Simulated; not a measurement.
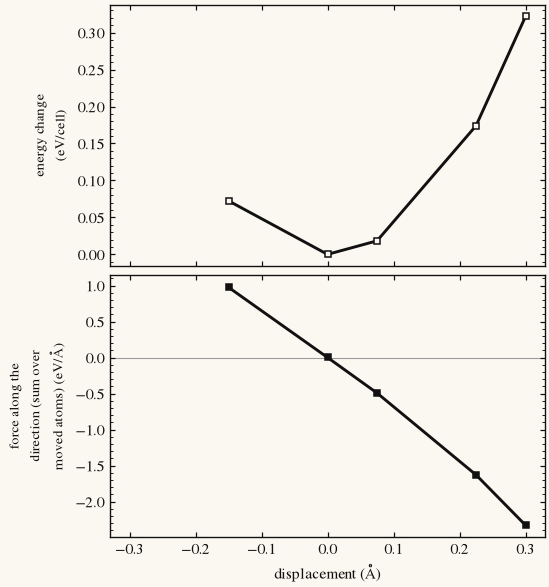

The plot gives the computed energy change and force along the direction (sum over moved atoms) against displacement for BaTiO₃, space group Amm2 (No. 38).

Structure:
```xyz
5
Lattice="3.9951 0.0000 0.0000 0.0000 2.8425 2.8480 0.0000 -2.8425 2.8480" Properties=species:S:1:pos:R:3 pbc="T T T"
Ba    0.0000    0.0000    0.0251
Ti    1.9976    0.0000    2.9253
O     0.0000    0.0000    2.8179
O     1.9976   -1.4004    4.2251
O     1.9976    1.4004    4.2251
```

Computed with an electronic-structure code: all atoms of one element of a crystal moved along a line, all else fixed, by plane-wave density functional theory with PAW datasets, free energies less that of the undisturbed cell; scalar-relativistic. Level: r2SCAN+U, no spin polarisation.

wave cutoff 500 eV; k mesh 6×6×6; occupations Gaussian; smearing width 0.05 eV; k shift (0, 0, 0) (mesh steps); start relaxed; moved element Ba; direction (0, 0, 1) (Cartesian unit vector).

The points at displacement −0.300 Å and −0.225 Å are left out of the plot. What values does the calculation give there?

```json
{"displacement (Å)": "-0.300", "energy change (eV/cell)": "0.3010", "force along the direction (sum over moved atoms) (eV/Å)": "2.12"}
{"displacement (Å)": "-0.225", "energy change (eV/cell)": "0.1653", "force along the direction (sum over moved atoms) (eV/Å)": "1.51"}
```

Run times: 7 of the runs behind this (r2SCAN+U single point; inputs of 5 atoms) took 51 to 63 s of wall time each (median 54 s), on one thread of Intel Xeon at 2.5 GHz (Skylake/Cascade Lake). Launch command: `dft run input.yaml --threads 1 --pin off --max-ram 2560MiB --backend cpu --events-out ev --progress --plain --runs-dir out`. The hosts were shared, and the program was a development build.
